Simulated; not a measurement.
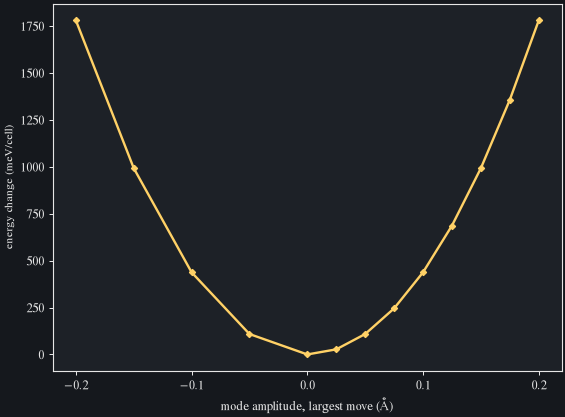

The plot gives the computed energy change against mode amplitude for Ni₃Ge, space group Pm-3m (No. 221).

Starting cell:
```
CELL_PARAMETERS angstrom
-3.52491 0.00000 -3.52491
0.00000 -3.52491 -3.52491
-3.52491 -3.52491 0.00000
ATOMIC_POSITIONS crystal
Ni 0.50000 0.00000 0.00000
Ni 0.00000 0.50000 0.50000
Ni 0.50000 0.00000 0.50000
Ni 0.00000 0.50000 0.00000
Ni 0.00000 0.00000 0.50000
Ni 0.50000 0.50000 0.00000
Ge 0.00000 0.00000 0.00000
Ge 0.50000 0.50000 0.50000
```

Displacement pattern for amplitude 1 (x, y, z for each atom, in the order of the cell):
| atom | x | y | z |
| --- | --- | --- | --- |
| Ni1 | 0.00 | 0.00 | 0.73 |
| Ni2 | 0.00 | 0.00 | 0.73 |
| Ni3 | 0.00 | 0.00 | 0.73 |
| Ni4 | 0.00 | 0.00 | 0.73 |
| Ni5 | 0.00 | 0.00 | −1.00 |
| Ni6 | 0.00 | 0.00 | −1.00 |
| Ge7 | 0.00 | 0.00 | −0.38 |
| Ge8 | 0.00 | 0.00 | −0.38 |

Calculation: a normal mode of the cell frozen into a crystal at growing amplitude, by plane-wave density functional theory with PAW datasets, free energies less that of the undisturbed cell, pressure positive in compression; scalar-relativistic. Level: PBEsol, no spin polarisation.

```tsv
setting	value
wave cutoff	420 eV
k mesh	12×12×12
occupations	Gaussian
smearing width	0.15 eV
k shift	(0, 0, 0) (mesh steps)
start	relaxed
```

The points at mode amplitude −0.15, −0.05, 0.1 and 0.2 follow from computed ones by symmetry.

From this curve and the settings, what does the calculation give for the force along the mode and pressure at the same points?

The force along the mode falls from 18.1 eV/Å at mode amplitude −0.200 Å to −18.1 eV/Å at 0.200 Å, and changes sign near 0.000 Å. The pressure goes from 11.9 GPa at mode amplitude −0.200 Å to 11.9 GPa at 0.200 Å, not monotonically, with a low of 0.0 GPa at 0.000 Å.

```csv
"mode amplitude, largest move (Å)",force along the mode (eV/Å),pressure (GPa)
-0.200,18.1,11.9
-0.150,13.4,6.7
-0.100,8.8,3.0
-0.050,4.4,0.8
0.000,0.0,0.0
0.025,-2.2,0.2
0.050,-4.4,0.8
0.075,-6.6,1.7
0.100,-8.8,3.0
0.125,-11.1,4.7
0.150,-13.4,6.7
0.175,-15.7,9.1
0.200,-18.1,11.9
```

Note: no spin polarisation, a magnetic state may lie lower.

Time and hardware: 9 of the runs behind this (PBEsol single point; inputs of 8 atoms) took 6.1 to 32 s of wall time each (median 23 s), on 2 threads of AMD EPYC 9R45 (Zen 5). Launch command: `dft run input.yaml --threads 2 --pin off --max-ram 5120MiB --backend cpu --events-out ev --progress --plain --runs-dir out`. The hosts were shared, so the times are rough. The program was a development build.
